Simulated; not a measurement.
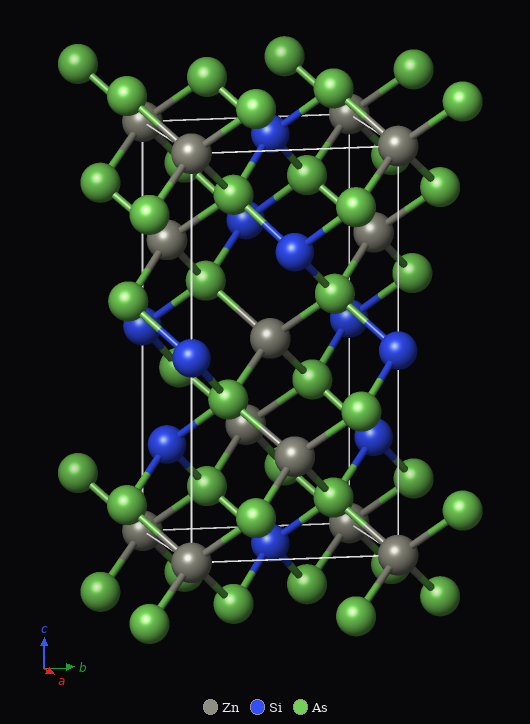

This ball-and-stick model is shown slightly off an axis. The conventional unit cell is outlined; an atom on or near a face, edge or corner is repeated at each equivalent position. Some neighbours outside the box are added.

Cell: a = 5.604 Å, b = 5.604 Å, c = 10.930 Å, α = 90.00°, β = 90.00°, γ = 90.00°.

Contacts drawn as bonds: As–Si up to 2.67 Å, As–Zn up to 3.09 Å (cut-off distances).

The composition is ZnSiAs2.

Identify the Bravais lattice.

Body-centred tetragonal.

What is the Hermann-Mauguin symbol of the space group?

I-42d (No. 122), with Zn on 4a, Si on 4b and As on 8d.

To which structure type does it belong?

Chalcopyrite.

How many neighbours does Zn have, and of what kind?

Each Zn has four As in a tetrahedral arrangement at about 2.4 Å.

How many neighbours does As have, and of what kind?

Each As has two Zn and two Si in a tetrahedral arrangement (about 2.4 Å to Zn, 2.4 Å to Si).

The initial geometry was a structure listed in the Materials Project. Earlier steps of the study may have refined or changed the cell and positions. It went into a calculation with the program.

Run time: the HSE06 single point behind this (8 atoms in its input) took 1.8 min (wall time) on one NVIDIA H100 GPU, with 2 threads of AMD EPYC 7R13 (Zen 3). The host was shared, so the time is rough. The program was a development build.
